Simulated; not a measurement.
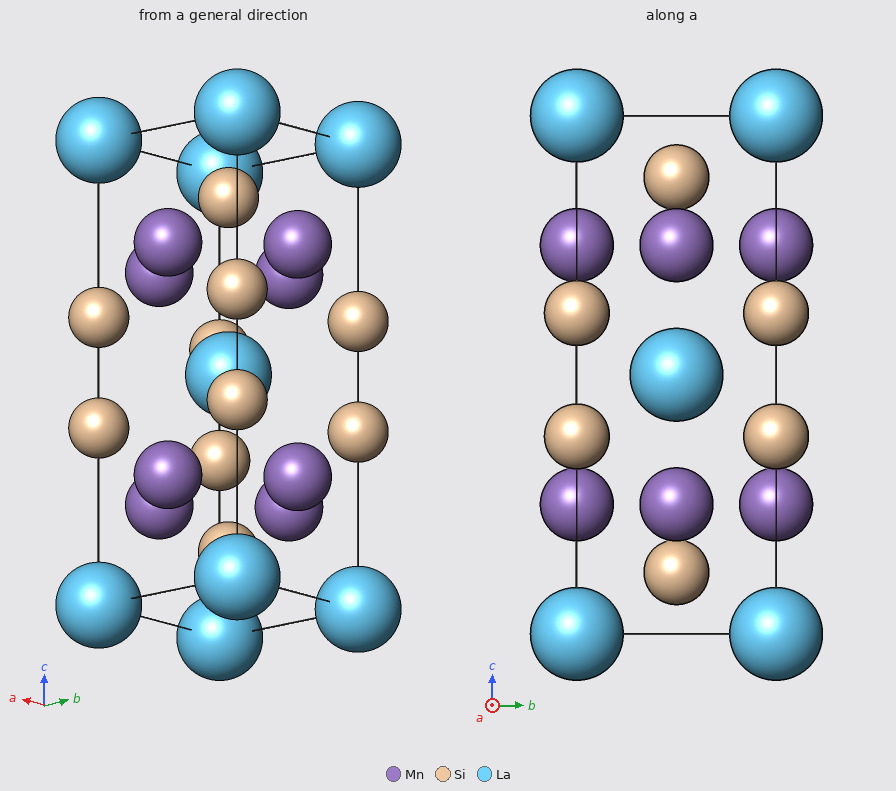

Spheres-only representation of a periodic structure, projected from a general direction and along the a axis. The conventional unit cell is outlined; an atom on or near a face, edge or corner is repeated at each equivalent position.

Cell parameters: a = 4.11 Å, b = 4.11 Å, c = 10.69 Å, α = 90.00°, β = 90.00°, γ = 90.00°.

Work out the formula from the picture.

Answer. LaMn2Si2. The cell holds 2 La, 4 Mn, 4 Si, counting shared atoms by their share.

To which lattice type does it belong?

Answer. Body-centred tetragonal.

Identify the space group.

Answer. I4/mmm (No. 139), with Mn on 4d, Si on 4e and La on 2a.

What structure family is shown?

Answer. ThCr₂Si₂ type.

Starting structure: a structure as deposited in the Crystallography Open Database. Earlier steps of the study may have refined or changed the cell and positions. A calculation with the program used it as input.

At this level of theory the cell isn't at rest (stretched, at -6 GPa), so its distances can differ from those at equilibrium, the more so the softer the solid.

Run time: the run behind this (5 atoms in its input) took 86 s of wall time on 2 threads (processor not recorded). The program was a development build.
